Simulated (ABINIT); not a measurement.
**ZrC: geometry relaxation (part 4 of 4)**

Continued. System: ZrC (4 atoms in the cell). Method: Kohn-Sham DFT of a periodic cell, r2SCAN, JTH PAW PBE v2.0, no spin polarisation (ABINIT 10.8.3); cutoff 625.86 eV, 5×5×3 k-mesh, fermi-dirac of 0.05 eV. The structure derives from a Materials Project entry.

Geometry of the input (Å; fractional positions):
```
3.3915  0.0000  0.0000
-1.6957  2.9371  0.0000
0.0000  0.0000  5.2901
Zr 0.6667  0.3333  0.7500
Zr 0.3333  0.6667  0.2500
C  0.0000  0.0000  0.5000
C  0.0000  0.0000  0.0000
```

Trajectory as extended XYZ, continued:
```
4
Lattice="3.3740 0.0000 0.0000 -1.6870 2.9220 0.0000 0.0000 0.0000 5.3350" Properties=species:S:1:pos:R:3:forces:R:3 step=2 energy=-2166.63568
Zr    1.6870    0.9740    4.0012    0.0000   0.0000   0.0000
Zr    0.0000    1.9480    1.3337    0.0000   0.0000   0.0000
C     0.0000    0.0000    2.6675    0.0000   0.0000   0.0000
C     0.0000    0.0000    0.0000    0.0000   0.0000   0.0000
4
Lattice="3.3719 0.0000 0.0000 -1.6859 2.9201 0.0000 0.0000 0.0000 5.3297" Properties=species:S:1:pos:R:3:forces:R:3 step=3 energy=-2166.63819
Zr    1.6859    0.9734    3.9973    0.0000   0.0000   0.0000
Zr    0.0000    1.9468    1.3324    0.0000   0.0000   0.0000
C     0.0000    0.0000    2.6648    0.0000   0.0000   0.0000
C     0.0000    0.0000    0.0000    0.0000   0.0000   0.0000
4
Lattice="3.3729 0.0000 0.0000 -1.6865 2.9210 0.0000 0.0000 0.0000 5.3310" Properties=species:S:1:pos:R:3:forces:R:3 step=4 energy=-2166.63732
Zr    1.6865    0.9737    3.9982    0.0000   0.0000   0.0000
Zr    0.0000    1.9473    1.3327    0.0000   0.0000   0.0000
C     0.0000    0.0000    2.6655    0.0000   0.0000   0.0000
C     0.0000    0.0000    0.0000    0.0000   0.0000   0.0000
```

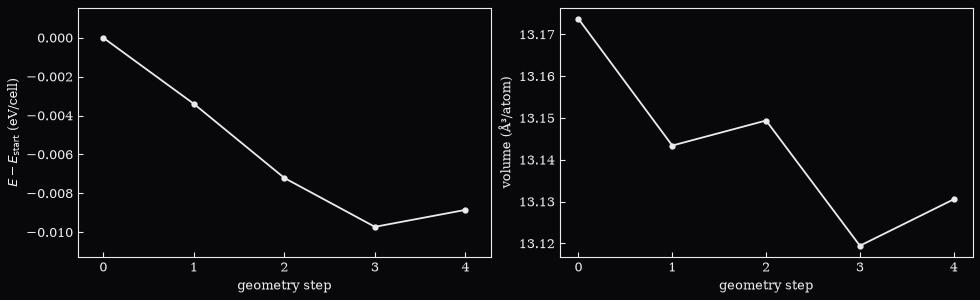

Progress of the relaxation, step by step (steps are counted from 0).

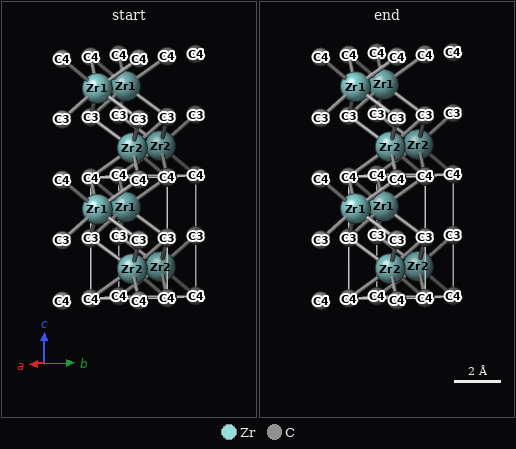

Before (left) and after (right) the relaxation, at one scale (ball-and-stick view of the cell of the calculation, repeated 2 × 1 × 2, seen at an oblique angle). After 4 geometry steps the energy has fallen by 8.9 meV per cell of the calculation. All forces vanish by symmetry, so only the cell relaxes. No atom moves by more than 0.005 Å relative to the cell. The drawn cell changes as follows: a = b 3.391 → 3.373 Å (−0.5 %), c 5.290 → 5.331 Å (+0.8 %); the volume changes by −0.3 %. The space group stays P6_3/mmc (No. 194). (Atoms are counted from 1 in the order of the input.)

Key numbers:

| quantity | value |
| --- | --- |
| outcome | converged |
| space group (tolerance 0.01 Å) | P6₃/mmc (194) |
| electrons treated | 32 |
| free energy | −2166.6373 eV |
| Fermi energy | 11.916 eV |
| gap on the k-point mesh | none (metallic) |
| pressure | 0.01 GPa |
| final volume | 52.52 Å³ |
| largest force (length of the vector) at the end | under 0.001 eV/Å |
| final cell | a = 3.373 Å, b = 3.373 Å, c = 5.331 Å, α = 90.00°, β = 90.00°, γ = 120.00° |
| hardware | 4 threads of Arm Neoverse V2, 24 GiB of memory available, shared host |
| wall time | 65 s (CPU time 4.4 min) |
| peak memory | 0.64 GiB |
